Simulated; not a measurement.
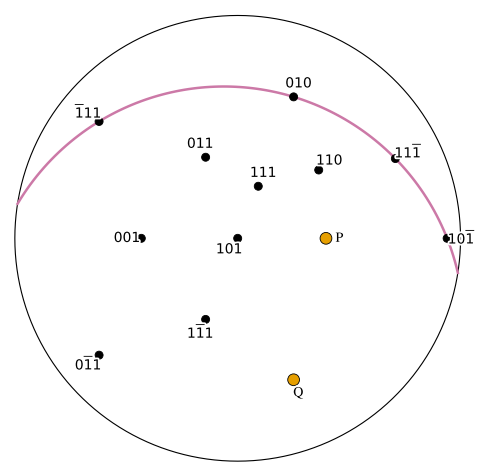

For CSO, the input geometry of an electronic-structure calculation (not necessarily at equilibrium): stereographic projection of plane normals (upper hemisphere) centred on (1 0 1). All values are computed from the atomic coordinates in the standard setting (tolerance 0.002 Å).

a = 6.588 Å, b = 6.588 Å, c = 6.071 Å, α = 90.00°, β = 90.00°, γ = 120.00°.

Q: Index the poles marked P, Q.

A: P is (1 0 0), in four indices (1 0 −1 0), 43.2° from the centre; Q is (1 −1 0), in four indices (1 −1 0 0), 68.6° from the centre.

Q: Which zone does the coloured great circle trace?

A: The zone [1 0 1]: its poles satisfy h + l = 0.

Q: What is the angle between the normals of (1 −1 0) and (0 1 0), and what are their d_hkl = 1/|g|?

A: 120.0°; d = 5.705 Å and 5.705 Å.

Cost: the run behind this (3 atoms in its input) took 2.9 min on one thread (processor not recorded). The program was a development build.
